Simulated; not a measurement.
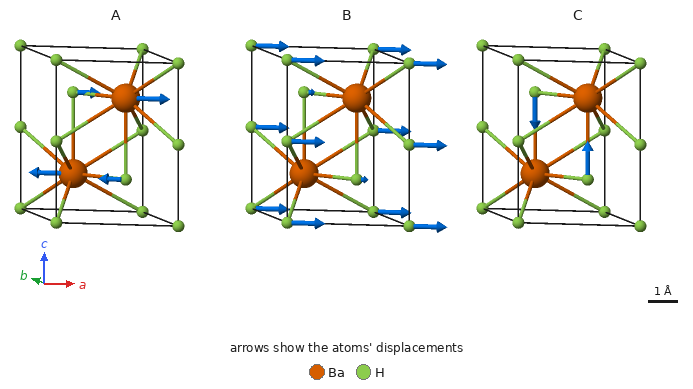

Modes of solid BaH$_{2}$, space group P6₃/mmc (No. 194), at the zone centre (one member of each degenerate set). The blue arrows are the displacements of the atoms (eigenvector over the root of the mass), of arbitrary overall length and sign. A ball-and-stick model of the cell of the calculation, seen slightly off an axis.

Computed with an electronic-structure code, DFT LDA, scalar-relativistic, plane waves, PAW.

Frequencies are those without the non-analytic (LO–TO) term.

> Which are infrared-active and which Raman-active?

A is E₂g, Raman-active by symmetry (81 cm⁻¹). B is E₁u, infrared-active by symmetry (505 cm⁻¹). C is B₁g, silent by symmetry (neither infrared- nor Raman-active) (462 cm⁻¹). The crystal has a centre of inversion, so no mode is both.

Cost: the LDA phonon run behind this needed 17 min (wall time) on 2 threads of Intel Xeon at 2.5 GHz (Skylake/Cascade Lake), with a peak memory of 1.9 GiB. The host was shared, so the time is rough. The program was a development build.
